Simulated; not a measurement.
Input file:

```
crystal:
  lattice:
    - [3.3062091539, 0.0, 0.0]
    - [0.0, 5.8704112387, 0.0]
    - [0.0, 0.0, 4.1959164478]
  atoms:
    - { symbol: Sn, position: [0.0, 0.2218139375, 0.5091530855] }
    - { symbol: Sn, position: [0.5, 0.7781860625, 0.0091530855] }
    - { symbol: O, position: [0.0, 0.9022398338, 0.7408479145] }
    - { symbol: O, position: [0.5, 0.0977601662, 0.2408479145] }
basis:
  ecutwfc: 500
kpoints:
  mp_grid: { grid: [8, 6, 6] }
hamiltonian:
  xc: r2scan
scf:
  occupations: { method: gaussian, width: 0.02 }
output:
  forces: true
  stress: true
  eigenvalues: true
  write_density: true
  write_potential: true
  elf: true
  volumetric_format: npy
relax:
  adjacent_minimum: "off"
  f_tol: 0.005
  max_steps: 80
  cell: { stress_tol: 0.05 }
```

Launched as:

```sh
dft run input.yaml --threads 1 --pin off --max-ram 2560MiB --backend cpu --events-out ev --progress --plain --runs-dir out
```

Below, planes, directions and counts refer to the conventional cell (a = 3.81 Å, b = 3.81 Å, c = 4.94 Å, α = 90.00°, β = 90.00°, γ = 90.00°).

The fields are those of the relaxed geometry.

Space group P4/nmm; a cell that goes back to a database of computed crystals (as listed there, or changed since), not necessarily the ambient phase.

Computed with DFT r2SCAN, scalar-relativistic, plane waves, PAW.

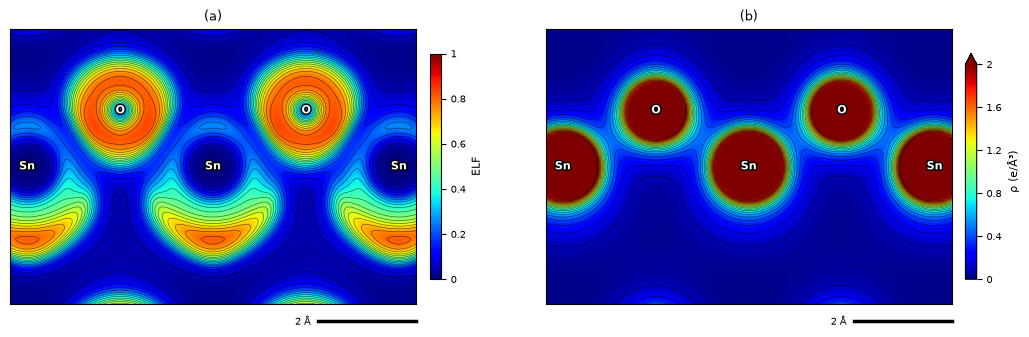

SnO. (a) ELF; (b) valence charge density (pseudo) on the (010) plane of the conventional cell.

In a PAW calculation such maps are meaningful between the atoms, not at the nuclei.

Q: What do the fields say about this system?

A:
- Atoms in the plane: Sn and O.
- Sn–O (2.22 Å): ρ at the midpoint is about 0.46 e/Å³; the ELF peaks at about 0.85 in the valence shell of O, 0.6 Å from its nucleus, and is about 0.20 at the midpoint: no localised pair shows between them.
- Between the atoms the lowest density in this plane is 0.02 e/Å³.

Q: Does the calculation give a band gap?

A: It is gapped, with a Kohn–Sham gap of 0.36 eV on the k-point mesh (the band edges may lie off the mesh, which would make the gap smaller).
